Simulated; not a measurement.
A series of calculations on Ga3Pt2

**1. Relaxation**

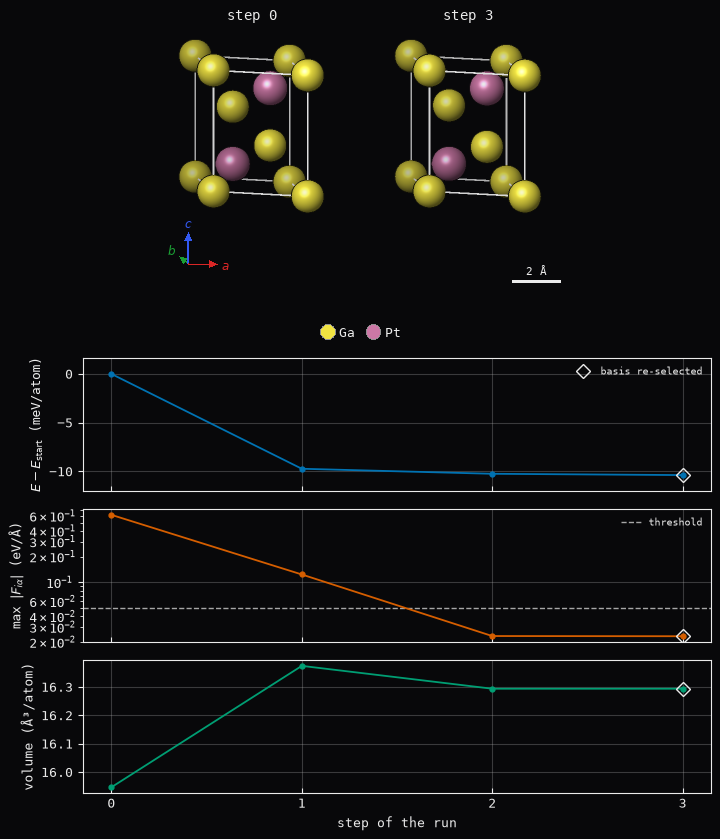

First and last geometry of a relaxation of crystalline Ga3Pt2 (set up in P-3m1) (coarse preliminary run), with the history of the run. A spheres-only model of the cell of the calculation, seen slightly off an axis.

Theory: DFT PBEsol, scalar-relativistic, plane waves, PAW. Settings: plane-wave cutoff 420 eV; k-point mesh 6 × 6 × 4; occupations gaussian; smearing width 0.1 eV; no spin polarisation; cell and atoms relaxed; force threshold 0.05 eV/Å; at most 80 steps.

Question: Did the run converge, and what did it change?

Answer: It converged. After 2 accepted moves (3 points after the start) the energy has fallen by 10.4 meV per atom. The largest force component goes from 0.62 to 0.023 eV/Å. Pressure: 3.36 GPa at the start and 0.01 GPa at the end. At 1 point the geometry stayed and the basis and grid were re-selected for the new cell (energy shift of 0.1 meV per atom at most each time). The largest moves relative to the cell, 0.057 Å, are those of Ga atoms. By element the largest moves are Ga 0.057 Å, Pt 0.004 Å. Cell: a = b 4.220 → 4.270 Å (+1.2 %), c 5.170 → 5.160 Å (−0.2 %). Volume +2.2 %. Some distances before and after: Ga–Ga 2.798 → 2.879 Å, Ga–Pt 2.725 → 2.666 Å, Ga–Pt 2.445 → 2.494 Å, Ga–Pt 2.573 → 2.601 Å. The space group stays P-3m1 (No. 164).

**2. Relaxation**

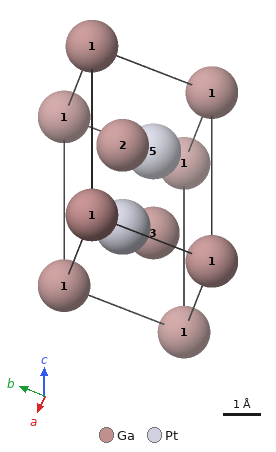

This is the input geometry for a relaxation of a crystal of Ga$_{3}$Pt$_{2}$ (set up in P-3m1). Style: spheres-only. Shown: the cell of the calculation, from a free direction.

All numbers below come from DFT PBEsol, scalar-relativistic, plane waves, PAW.

Input
```yaml
crystal:
  lattice:
    - [4.2697423286, 0.0, 0.0]
    - [-2.1348711643, 3.6977053241, 0.0]
    - [0.0, 0.0, 5.1601430803]
  atoms:
    - { symbol: Ga, position: [0.0, 0.0, 0.0] }
    - { symbol: Ga, position: [0.3333333333, 0.6666666667, 0.644102637] }
    - { symbol: Ga, position: [0.6666666667, 0.3333333333, 0.355897363] }
    - { symbol: Pt, position: [0.3333333333, 0.6666666667, 0.1607654469] }
    - { symbol: Pt, position: [0.6666666667, 0.3333333333, 0.8392345531] }
basis:
  ecutwfc: 420
kpoints:
  mp_grid: { grid: [12, 12, 8] }
hamiltonian:
  xc: pbesol
scf:
  occupations: { method: gaussian, width: 0.1 }
output:
  forces: true
  stress: true
  eigenvalues: true
  write_density: true
  write_potential: true
  elf: true
  volumetric_format: npy
relax:
  adjacent_minimum: "off"
  f_tol: 0.005
  max_steps: 80
  cell: { stress_tol: 0.05 }
```

Command:
```bash
dft run input.yaml --threads 1 --pin off --max-ram 2560MiB --backend cpu --events-out ev --progress --plain --runs-dir out
```

Q: Predict the outcome.

A: Over 5 accepted moves (6 points after the start) the energy falls by 5.4 meV per cell of the calculation. Largest force component: 0.028 eV/Å at the start, 0.00042 eV/Å at the end. Pressure: 0.04 GPa at the start and 0.00 GPa at the end. The SCF was repeated once at an unchanged geometry on a basis and grid sized afresh for the cell, which shifted the energy by 0.1 meV per cell of the calculation at most. The largest moves relative to the cell, 0.011 Å, are those of Pt4 and Pt5. Pt4 goes along +c. Largest moves by element: Pt 0.011 Å, Ga 0.006 Å. The drawn cell changes as follows: a = b 4.270 → 4.241 Å (−0.7 %), c 5.160 → 5.223 Å (+1.2 %); the volume changes by −0.1 %. Some distances before and after: Ga2–Pt4 2.666 → 2.716 Å, Ga2–Pt4 (another image) 2.494 → 2.508 Å, Ga2–Pt5 2.663 → 2.650 Å, Ga2–Ga3 2.879 → 2.868 Å. The space group stays P-3m1 (No. 164). Cost: 3.2 min on 1 thread of Arm Neoverse V2, with other jobs on the host, peak memory 0.61 GiB.

After the run, drawn alike:

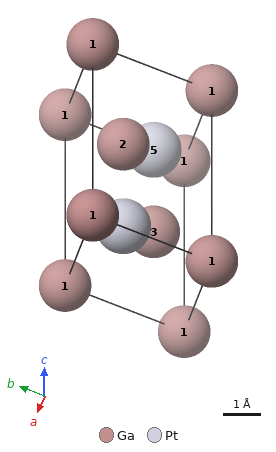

**3. A change**

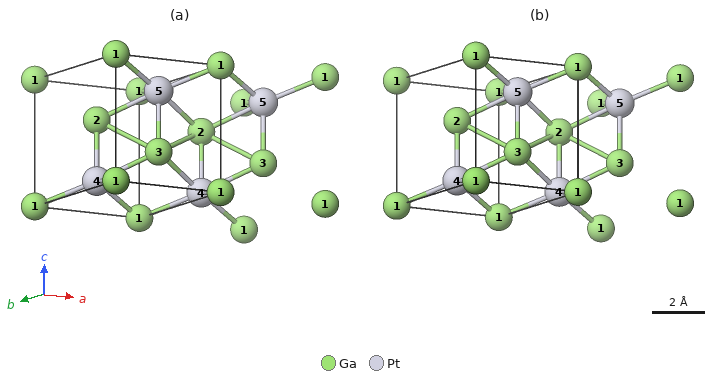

Left: solid Ga₃Pt₂ (set up in P-3m1). Right: the same structure after one change, at the same scale. A ball-and-stick model of the cell of the calculation, repeated 2 × 1 × 1 with one cell outlined, seen from a free direction.

Level of theory: DFT PBEsol, scalar-relativistic, plane waves, PAW. Settings: plane-wave cutoff 420 eV; k-point mesh 12 × 12 × 8; occupations gaussian; smearing width 0.1 eV; no spin polarisation.

### What distinguishes the right structure from the left one?

The volume is changed by −6.0 %. The cell's shape and the atoms are relaxed at that volume.

### And its effect?

The volume changes by −6.0 %, with a = b 4.241 → 4.139 Å (−2.4 %), c 5.223 → 5.156 Å (−1.3 %). The largest moves relative to the cell, 0.008 Å, are those of Pt4 and Pt5. Pt5 goes along −c. Largest moves by element: Pt 0.008 Å, Ga 0.006 Å. Some distances before and after: Ga–Ga 2.868 → 2.802 Å, Ga–Pt 2.650 → 2.589 Å, Ga–Pt 2.592 → 2.536 Å, Ga–Pt 2.508 → 2.461 Å. The space group stays P-3m1 (No. 164). It costs 31.4 meV per atom. The pressure goes from 0.0 to 10.9 GPa.
